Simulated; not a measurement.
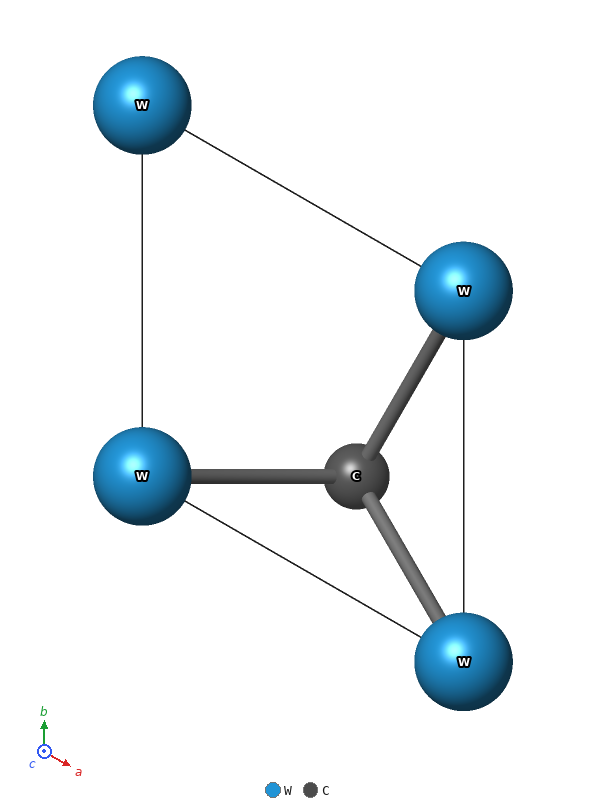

View along the c axis, drawn as a ball-and-stick model. The edges of the conventional unit cell are marked.

Lattice: a = 3.156 Å, b = 3.156 Å, c = 3.075 Å, α = 90.00°, β = 90.00°, γ = 120.00°.

The composition is WC.

Q: Give the coordination environment of C.

A: Each C has six W in a trigonal prismatic arrangement at about 2.4 Å.

Q: Describe the connectivity.

A: The bonds build a three-dimensional framework.

The initial geometry was a measured structure from the Crystallography Open Database. The cell was then strained or its atoms displaced on purpose. The program was used for an electronic-structure calculation on it.

At this level of theory the run's own cell isn't at rest (stretched, at -54 GPa), so its distances can differ from those at equilibrium, the more so the softer the solid.

Run time: the PBE single point behind this (2 atoms in its input) needed 4.7 s of wall time on 2 threads of AMD EPYC 9R45 (Zen 5), with a peak memory of 0.64 GiB. The host was shared, and the program was a development build.
